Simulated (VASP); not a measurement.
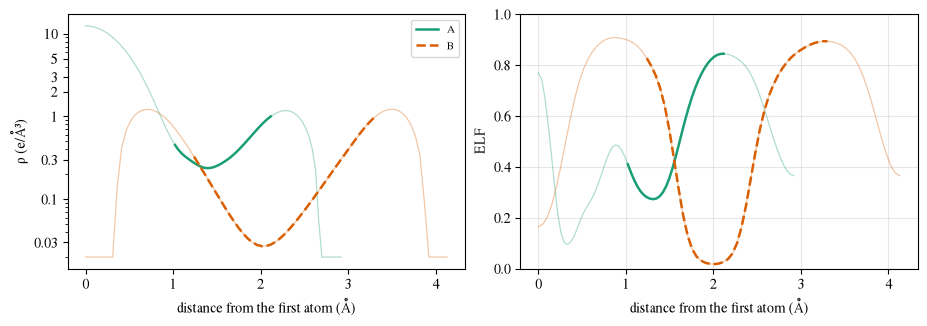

*CsSnBr3. Valence charge density (pseudo) and electron localisation function along straight lines between neighbouring atoms. Thin, pale parts lie inside the atomic spheres.*

Space group Pm-3m; a cell that goes back to a database of computed crystals (as listed there, or changed since), not necessarily the ambient phase.

Theory: Kohn-Sham DFT of a periodic cell, PBE, VASP PAW PBE potentials, recommended in VASP.

Core electrons are frozen (PAW), and the valence fields are smoothed inside the atomic spheres.

```
CELL_PARAMETERS angstrom
5.83901 0.00000 0.00000
0.00000 5.83901 0.00000
0.00000 0.00000 5.83901
ATOMIC_POSITIONS crystal
Cs 0.00000 0.00000 0.00000
Sn 0.50000 0.50000 0.50000
Br 0.50000 0.00000 0.50000
Br 0.50000 0.50000 0.00000
Br 0.00000 0.50000 0.50000
```

Which curve belongs to which contact (Cs–Br and Sn–Br)? The first atom named is at distance zero.

Curve A: Sn–Br (2.92 Å): ρ at the midpoint is about 0.24 e/Å³; the ELF is about 0.30 at the midpoint. Curve B: Cs–Br (4.13 Å): the density is about 0.03 e/Å³ at the midpoint; the ELF is about 0 at the midpoint (a largely ionic contact).

Timing: the PBE single point behind this (5 atoms in its input) took 76 s of wall time on one MPI rank of Intel Xeon 6975P-C (Granite Rapids). Command: `mpirun -np 1 vasp_std > vasp.out`. The host was shared with other jobs.
